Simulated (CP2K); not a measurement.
## W: 6 runs along one coordinate

System: W (Fm-3m, 1 atom in the cell).
Method: Kohn-Sham DFT of a periodic cell, r2SCAN, GTH-SCAN with UZH-TZVP basis, no spin polarisation (CP2K 2026.2).

The 6 runs differ only in the geometry, by an even scaling of the cell at fixed fractional positions. The structure derives from an entry of the Crystallography Open Database.

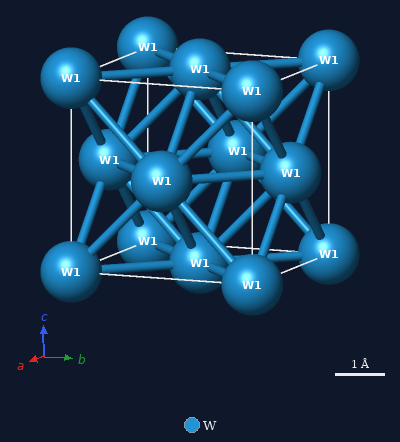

Figure 1. The structure of run 4 (ball-and-stick view of the cell 4 times as large as that of the calculation, set on its symmetry axes, seen slightly off an axis; atoms are numbered from 1 in the order of the input). An atom can appear more than once, as a periodic image.

## Input of run 4
```
&GLOBAL
  PROJECT w_eos
  RUN_TYPE ENERGY_FORCE
  PRINT_LEVEL LOW
&END GLOBAL
&FORCE_EVAL
  METHOD QS
  STRESS_TENSOR ANALYTICAL
  &DFT
    BASIS_SET_FILE_NAME BASIS_MOLOPT_UZH
    POTENTIAL_FILE_NAME POTENTIAL_UZH
    WFN_RESTART_FILE_NAME previous-RESTART.kp
    &MGRID
      CUTOFF 675
      REL_CUTOFF 60
      NGRIDS 4
    &END MGRID
    &QS
      METHOD GPW
      EPS_DEFAULT 1.0E-9
    &END QS
    &KPOINTS
      SCHEME MONKHORST-PACK 11 11 11
      GAMMA_CENTERED T
      SYMMETRY T
      SYMMETRY_BACKEND SPGLIB
    &END KPOINTS
    &SCF
      SCF_GUESS RESTART
      EPS_SCF 1.0E-6
      MAX_SCF 100
      ADDED_MOS 11
      CHOLESKY OFF
      EPS_EIGVAL 1.0E-7
      &DIAGONALIZATION ON
        ALGORITHM STANDARD
      &END DIAGONALIZATION
      &MIXING ON
        METHOD BROYDEN_MIXING
        ALPHA 0.4
        BETA 1.5
        NBUFFER 8
      &END MIXING
      &SMEAR ON
        METHOD FERMI_DIRAC
        ELECTRONIC_TEMPERATURE [K] 116.045
      &END SMEAR
    &END SCF
    &XC
      &XC_FUNCTIONAL
        &MGGA_X_R2SCAN
        &END MGGA_X_R2SCAN
        &MGGA_C_R2SCAN
        &END MGGA_C_R2SCAN
      &END XC_FUNCTIONAL
    &END XC
    &PRINT
      &KPOINTS ON
      &END KPOINTS
      &MULLIKEN ON
      &END MULLIKEN
      &MO ON
        ENERGIES T
        OCCUPATION_NUMBERS T
        &EACH
          QS_SCF 0
        &END EACH
        ADD_LAST NUMERIC
      &END MO
    &END PRINT
  &END DFT
  &SUBSYS
    &CELL
      A 2.8898663607 0.0000000000 0.0000000000
      B 1.4449331804 2.5026976819 0.0000000000
      C 1.4449331804 0.8342325606 2.3595660029
      PERIODIC XYZ
    &END CELL
    &COORD
      SCALED
      W   0.0000000000 0.0000000000 0.0000000000
    &END COORD
    &KIND W
      BASIS_SET TZVP-MOLOPT-SCAN-GTH-q14
      POTENTIAL GTH-SCAN-q14
    &END KIND
    &PRINT
      &ATOMIC_COORDINATES ON
      &END ATOMIC_COORDINATES
      &CELL ON
      &END CELL
      &SYMMETRY ON
      &END SYMMETRY
    &END PRINT
  &END SUBSYS
  &PRINT
    &FORCES ON
    &END FORCES
    &STRESS_TENSOR ON
    &END STRESS_TENSOR
  &END PRINT
&END FORCE_EVAL
```

Command:
```bash
OMP_NUM_THREADS=1 cp2k.psmp -i w_eos.inp -o w_eos.out
```

Lattice vectors (Å) and fractional positions of run 4:
```
   2.889866    0.000000    0.000000
   1.444933    2.502698    0.000000
   1.444933    0.834233    2.359566
W   0.000000  0.000000  0.000000
```

Run 5 differs from it as follows:
```diff
-      A 2.8898663607 0.0000000000 0.0000000000
-      B 1.4449331804 2.5026976819 0.0000000000
-      C 1.4449331804 0.8342325606 2.3595660029
+      A 2.9086322525 0.0000000000 0.0000000000
+      B 1.4543161263 2.5189494209 0.0000000000
+      C 1.4543161263 0.8396498069 2.3748882894
```

## Results, with one run withheld

| run | volume per atom (Å³) | free energy per atom, from the lowest run given (meV) | pressure (GPa) |
| --- | --- | --- | --- |
| 1 | 15.727 | 1.25 | 3.99 |
| 2 | 16.062 | 0.00 | −2.67 |
| 3 | 16.396 | 11.91 | −8.63 |
| 4 | 17.065 | 69.81 | −18.72 |
| 5 | 17.400 | ? | ? |
| 6 | 17.735 | 165.45 | −26.80 |

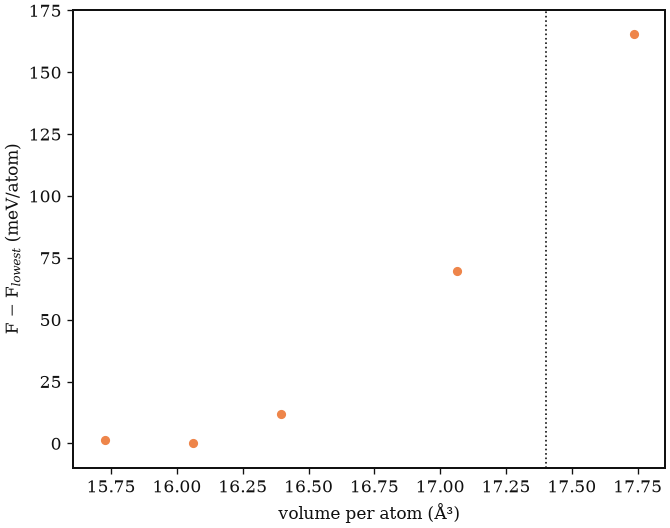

Figure 2. Free energy per atom of the runs given; the dotted line marks run 5.

Estimate the energy of run 5 from the others.

A cubic polynomial in V^(−2/3) (the Birch–Murnaghan form), fitted to the 5 runs given, misses them by at most 0.01 meV per atom. With x = V^(−2/3) − 0.15385 Å⁻², it reads F = 22.943 − 11599 x + 1.3859e+06 x² + 2.0366e+06 x³ (meV per atom). At run 5 it gives 113.44 meV per atom, and the run itself gives 113.45. The slope of the fit gives a pressure −dF/dV of −22.95 GPa there, and the run prints −22.99 GPa. The fit has its minimum at 15.923 Å³ per atom, where V d²F/dV² gives 315 GPa: the bulk modulus at this level, since symmetry fixes the shape and the positions.

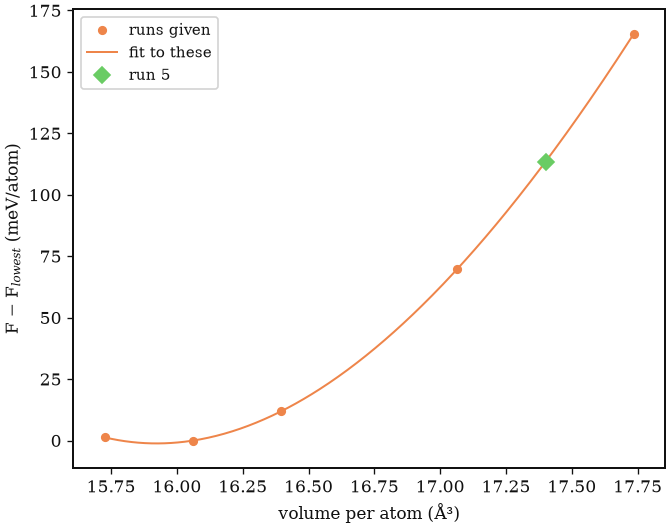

Figure 3. The fit and the withheld run.

## Some lines of the output (run 5)
```
[...]
  Fermi energy:                                                 0.50318883849357
  Total energy:                                               -67.95650612836789
  Total energy (extrapolated to T->0):                        -67.95649597722520
 MO| E(Fermi):            0.503189 a.u.         13.692465 eV
 MO| Band gap:            0.034489 a.u.          0.938499 eV
 MO| Band gap:            0.003236 a.u.          0.088045 eV
 MO| Band gap:            0.064775 a.u.          1.762613 eV
 MO| Band gap:            0.101449 a.u.          2.760575 eV
 MO| Band gap:            0.091811 a.u.          2.498311 eV
 MO| Band gap:            0.037196 a.u.          1.012158 eV
 MO| Band gap:            0.019654 a.u.          0.534819 eV
 MO| Band gap:            0.014775 a.u.          0.402046 eV
 MO| Band gap:            0.059562 a.u.          1.620774 eV
 MO| Band gap:            0.111209 a.u.          3.026155 eV
```

Notes: Spin–orbit coupling is left out, which matters for W.

Run times: 6 timed runs behind this (r2SCAN single point) took 4.6 to 5.5 min of wall time each (median 5.1 min), on one thread of AMD EPYC 7R43 (Zen 3). The hosts were shared with other jobs.
